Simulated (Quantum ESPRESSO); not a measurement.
**Single-point calculation of AlAs (part 2 of 2)**

AlAs (F-43m, 2 atoms in the cell); Kohn-Sham DFT of a periodic cell, PBE, GBRV 1.5 PBE, no spin polarisation (Quantum ESPRESSO 7.5); cutoff 612.26 eV, 11×11×11 k-mesh, fermi-dirac of 0.1 eV. The structure derives from an entry of the Crystallography Open Database.

**Output, continued**
```
          k = 0.2571 0.1286-0.1286 (  1555 PWs)   bands (ev):

    -6.3960   1.5656   4.0640   4.1472   7.9972   9.2795  10.3289  10.8093
    12.7776

          k = 0.3214 0.1928-0.1928 (  1559 PWs)   bands (ev):

    -5.9988   0.3952   3.8446   3.9085   7.7428   9.4004  10.2323  11.6155
    13.7732

          k = 0.3857 0.2571-0.2571 (  1553 PWs)   bands (ev):

    -5.6488  -0.4150   3.5965   3.8682   7.5823   9.3397  10.0023  12.6294
    14.1878

          k =-0.2571-0.3857 0.3857 (  1548 PWs)   bands (ev):

    -5.5382  -0.6416   3.4504   3.9449   7.5468   9.3803   9.8381  12.9989
    15.1070

          k =-0.1928-0.3214 0.3214 (  1554 PWs)   bands (ev):

    -5.7502  -0.1951   3.4312   4.1236   7.6404   9.5677   9.7936  12.6849
    13.9699

          k =-0.1286-0.2571 0.2571 (  1561 PWs)   bands (ev):

    -6.1354   0.7582   3.5527   4.3716   7.8469   9.7934   9.7943  11.6861
    12.8360

          k =-0.0643-0.1928 0.1928 (  1554 PWs)   bands (ev):

    -6.5164   1.9838   3.8242   4.6298   8.0933   9.6309   9.6383  10.7977
    12.4254

          k =-0.0000-0.1286 0.1286 (  1546 PWs)   bands (ev):

    -6.7954   3.2070   4.2736   4.8020   8.0011   9.1865   9.3646  10.1154
    12.7736

          k = 0.2571 0.0000-0.0000 (  1551 PWs)   bands (ev):

    -6.5847   2.6419   3.9820   3.9820   8.0178   8.8875  10.6993  10.6993
    11.7639

          k = 0.3214 0.0643-0.0643 (  1560 PWs)   bands (ev):

    -6.3140   1.7360   3.6477   3.7031   7.8796   8.9727  10.7495  11.1968
    12.6585

          k = 0.3857 0.1286-0.1286 (  1560 PWs)   bands (ev):

    -5.9489   0.7180   3.2060   3.5352   7.8465   9.4829  10.4876  11.2434
    14.1851

          k = 0.4500 0.1928-0.1928 (  1567 PWs)   bands (ev):

    -5.5868  -0.1018   2.7831   3.5032   7.7804   9.8622  10.9923  11.0496
    14.8521

          k =-0.1928-0.4500 0.4500 (  1563 PWs)   bands (ev):

    -5.3949  -0.4782   2.4839   3.6091   7.8386   9.8070  10.7177  12.4305
    14.4082

          k =-0.1286-0.3857 0.3857 (  1556 PWs)   bands (ev):

    -5.5038  -0.2608   2.3643   3.8360   8.0499   9.8360  10.5206  12.7178
    13.7859

          k =-0.0643-0.3214 0.3214 (  1557 PWs)   bands (ev):

    -5.8344   0.4321   2.4829   4.1425   8.3613   9.9680  10.3421  11.4501
    12.5943

          k = 0.0000-0.2571 0.2571 (  1550 PWs)   bands (ev):

    -6.2113   1.2805   2.9529   4.4492   8.5667   9.7802   9.9962  10.7880
    12.1520

          k = 0.3857 0.0000-0.0000 (  1571 PWs)   bands (ev):

    -6.0977   1.3451   3.3876   3.3876   7.2736   8.4343  12.0708  12.0708
    12.6996

          k = 0.4500 0.0643-0.0643 (  1567 PWs)   bands (ev):

    -5.7831   0.6660   2.9638   3.1872   7.2086   8.2998  12.0063  12.4817
    14.2997

          k = 0.5143 0.1286-0.1286 (  1570 PWs)   bands (ev):

    -5.4486   0.0491   2.3435   3.1316   7.2639   9.0390  11.7311  12.3395
    15.5749

          k =-0.1286-0.5143 0.5143 (  1558 PWs)   bands (ev):

    -5.2284  -0.2890   1.8128   3.2267   7.3708  10.3214  11.6067  12.0106
    14.6941

          k =-0.0643-0.4500 0.4500 (  1560 PWs)   bands (ev):

    -5.2513  -0.2245   1.5513   3.4595   7.6442  11.0677  11.6527  12.2523
    13.2601

          k =-0.0000-0.3857 0.3857 (  1558 PWs)   bands (ev):

    -5.4993   0.1061   1.7346   3.7917   8.0585  10.9817  11.1199  11.4799
    12.8288

          k = 0.5143 0.0000-0.0000 (  1572 PWs)   bands (ev):

    -5.5326   0.2365   2.9479   2.9479   6.6888   7.6353  13.5478  13.5478
    14.5036

          k = 0.5785 0.0643-0.0643 (  1577 PWs)   bands (ev):

    -5.2649  -0.1816   2.5190   2.8543   6.7235   7.7252  13.5712  13.8266
    15.8367

          k =-0.0643-0.5785 0.5785 (  1567 PWs)   bands (ev):

    -5.0850  -0.3616   1.8437   2.9176   6.9076   8.7302  13.3111  13.5063
    14.9943

          k =-0.0000-0.5143 0.5143 (  1564 PWs)   bands (ev):

    -5.0828  -0.2860   1.3836   3.1297   7.2010  10.2479  12.8112  12.9991
    13.3342

          k = 0.6428-0.0000 0.0000 (  1584 PWs)   bands (ev):

    -5.0989  -0.4715   2.7181   2.7181   6.3540   7.2104  14.9123  14.9123
    16.2138

          k =-0.0000-0.6428 0.6428 (  1568 PWs)   bands (ev):

    -5.0282  -0.5306   2.3666   2.7401   6.5450   7.5339  14.7455  14.7733
    15.6814

          k = 0.2571 0.1286 0.0000 (  1547 PWs)   bands (ev):

    -6.4880   2.1129   3.6344   4.3341   8.5609   8.7671  10.4579  10.5212
    12.3098

          k = 0.3214 0.1928-0.0643 (  1558 PWs)   bands (ev):

    -6.1431   1.0885   3.1411   4.1088   8.4447   9.2449  10.4451  10.8247
    12.9599

          k = 0.3857 0.2571-0.1286 (  1563 PWs)   bands (ev):

    -5.7572   0.1347   2.8781   3.8458   8.2679   9.2807  10.6878  11.3793
    13.9717

          k =-0.2571-0.3857 0.5143 (  1558 PWs)   bands (ev):

    -5.4775  -0.4545   2.7683   3.6788   8.1713   9.1376  10.6301  12.6290
    14.2323

          k = 0.3857 0.1286-0.0000 (  1558 PWs)   bands (ev):

    -6.0193   1.0737   3.0226   3.5690   7.8572   8.8518  10.7353  11.9304
    13.4431

          k = 0.4500 0.1928-0.0643 (  1558 PWs)   bands (ev):

    -5.6633   0.3487   2.5113   3.3244   7.9970   9.3544  10.4211  12.2151
    14.4621

          k =-0.1928-0.4500 0.5785 (  1558 PWs)   bands (ev):

    -5.3627  -0.2025   2.1371   3.1982   8.0548   9.8653  10.8183  12.1269
    14.4615

          k =-0.1286-0.3857 0.5143 (  1556 PWs)   bands (ev):

    -5.2763  -0.3430   1.9236   3.2729   8.2322   9.6925  11.7731  12.3884
    13.0758

          k =-0.0643-0.3214 0.4500 (  1556 PWs)   bands (ev):

    -5.4626  -0.0154   1.9455   3.5165   8.5436   9.5840  11.0888  11.9651
    13.7990

          k = 0.0000-0.2571 0.3857 (  1568 PWs)   bands (ev):

    -5.8016   0.5520   2.3296   3.8459   8.8610   9.3362  10.2752  11.5572
    13.0662

          k = 0.5143 0.1286 0.0000 (  1563 PWs)   bands (ev):

    -5.4842   0.1750   2.5881   2.9106   7.2816   8.1923  11.9666  13.5072
    14.9697

          k =-0.1286-0.5143 0.6428 (  1567 PWs)   bands (ev):

    -5.2158  -0.1800   2.0220   2.7644   7.5310   8.9428  11.6124  13.7126
    14.7844

          k =-0.0643-0.4500 0.5785 (  1558 PWs)   bands (ev):

    -5.1014  -0.2710   1.5305   2.8640   7.7590  10.2836  11.3656  12.8974
    13.7064

          k = 0.0000-0.3857 0.5143 (  1564 PWs)   bands (ev):

    -5.2051  -0.1463   1.4392   3.1398   8.1196  10.6212  11.3785  12.4619
    13.1710

          k =-0.0643-0.5785 0.7071 (  1576 PWs)   bands (ev):

    -5.0833  -0.4071   2.3914   2.5206   6.9526   7.8236  13.3642  14.7346
    15.3953

          k =-0.0000-0.5143 0.6428 (  1562 PWs)   bands (ev):

    -5.0211  -0.3867   1.8240   2.5797   7.3608   8.7900  12.7577  13.4520
    14.9959

          k =-0.1928-0.4500 0.7071 (  1559 PWs)   bands (ev):

    -5.3580   0.0194   1.9283   2.9556   8.6340   9.5477  10.0652  13.3680
    14.1893

          k =-0.1286-0.3857 0.6428 (  1570 PWs)   bands (ev):

    -5.1487  -0.2067   1.6387   2.6894   8.8812   9.6756  10.7969  12.5926
    13.7649

          k =-0.0643-0.4500 0.7071 (  1574 PWs)   bands (ev):

    -5.0495  -0.2695   1.8289   2.2602   8.3528   9.3018  11.2033  12.8395
    15.0794

          k = 0.0000-0.3857 0.6428 (  1566 PWs)   bands (ev):

    -5.0243  -0.2347   1.5712   2.2846   8.8316  10.2904  10.9429  11.3571
    15.0423

     the Fermi energy is     5.6560 ev

!    total energy              =     -47.05032861 Ry
     estimated scf accuracy    <          2.4E-11 Ry
     smearing contrib. (-TS)   =      -0.00000170 Ry
     internal energy E=F+TS    =     -47.05032691 Ry

     The total energy is F=E-TS. E is the sum of the following terms:
     one-electron contribution =       4.03986514 Ry
     hartree contribution      =       1.63189309 Ry
     xc contribution           =     -35.90079822 Ry
     ewald contribution        =     -16.82128693 Ry

     convergence has been achieved in   8 iterations

     Forces acting on atoms (cartesian axes, Ry/au):

     atom    1 type  1   force =    -0.00000000    0.00000000    0.00000000
     atom    2 type  2   force =     0.00000000   -0.00000000   -0.00000000

     Total force =     0.000000     Total SCF correction =     0.000000

     Computing stress (Cartesian axis) and pressure

          total   stress  (Ry/bohr**3)                   (kbar)     P=       28.12
   0.00019114  -0.00000000   0.00000000           28.12       -0.00        0.00
  -0.00000000   0.00019114  -0.00000000           -0.00       28.12       -0.00
   0.00000000  -0.00000000   0.00019114            0.00       -0.00       28.12

=------------------------------------------------------------------------------=
   JOB DONE.
=------------------------------------------------------------------------------=
```

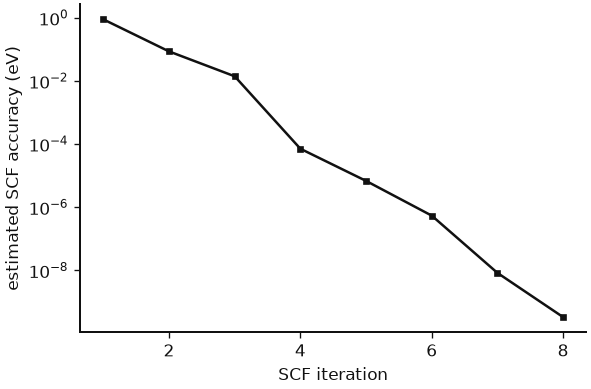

*Convergence of the self-consistent field: estimated SCF accuracy against the iteration.*

The field takes 8 iterations in all.

This output came from the following input.

**The input**
```
&CONTROL
  calculation = 'scf'
  prefix = 'pwscf'
  outdir = './tmp'
  pseudo_dir = './pseudo'
  tprnfor = .true.
  tstress = .true.
  disk_io = 'nowf'
/
&SYSTEM
  ibrav = 0
  nat = 2
  ntyp = 2
  ecutwfc = 45
  ecutrho = 360
  nbnd = 9
  occupations = 'smearing'
  smearing = 'fd'
  degauss = 0.00734986
/
&ELECTRONS
  conv_thr = 4d-10
  electron_maxstep = 120
  mixing_beta = 0.5
/
ATOMIC_SPECIES
As    74.9216 as_pbe_v1.uspp.F.UPF
Al    26.9815 al_pbe_v1.uspp.F.UPF
CELL_PARAMETERS angstrom
   0.0000000000    2.8304000000    2.8304000000
   2.8304000000    0.0000000000    2.8304000000
   2.8304000000    2.8304000000    0.0000000000
ATOMIC_POSITIONS crystal
As     0.7500000000    0.7500000000    0.7500000000
Al     0.0000000000    0.0000000000    0.0000000000
K_POINTS automatic
11 11 11 0 0 0
```

Launched with:
```bash
OMP_NUM_THREADS=1 pw.x -in pw.in > pw.out
```

**Summary**

```csv
quantity,value
outcome,converged
space group (tolerance 0.01 Å),F-43m (216)
electrons treated,8
free energy,−640.1523 eV
Fermi energy,5.656 eV
gap on the k-point mesh,1.47 eV
pressure,2.81 GPa
largest force (length of the vector),under 0.001 eV/Å
hardware,"1 thread of Intel Xeon (Granite Rapids), 16 GiB of memory available, shared host"
wall time,10 s
peak memory,0.18 GiB
```
